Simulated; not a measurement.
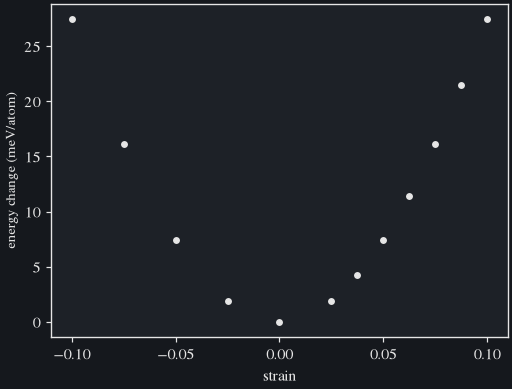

Plotted: energy change against strain.

Computed with an electronic-structure code: homogeneous strain of a crystal along one Voigt pattern with engineering shear, fractional coordinates fixed, by plane-wave density functional theory with PAW datasets, free energies less that of the undisturbed cell, pressure positive in compression; scalar-relativistic. Level: PBEsol, no spin polarisation.

Question: For which of these solids was it computed?
A. Ge, I4_1/amd (No. 141), 18.5 Å³/atom, strain pattern [0, 0, 0, 0, 0, 1]
B. Ag, Im-3m (No. 229), 18.2 Å³/atom, strain pattern [0, 0, 1, 0, 0, 0]
C. Al₃Ru₂, I4/mmm (No. 139), 13.5 Å³/atom, strain pattern [1, -1, 0, 0, 0, 0]

Answer: A, Ge: energy change from 0.00 meV/atom to 27.48 meV/atom. The others give: Ag, energy change from −37 meV/atom to 179 meV/atom; Al₃Ru₂, energy change from 0 meV/atom to 169 meV/atom.

For Ag, limits of the calculation: reference crystal is not relaxed.

For Ge, limits of the calculation: reference crystal is not relaxed.

Timing: 27 of the runs behind this (PBEsol single point) needed 2.7 s to 2.2 min of wall time each (median 73 s), on 1 to 2 threads of various Arm Neoverse and Intel Xeon processors. The hosts were shared, so the times are rough. The program was a development build.
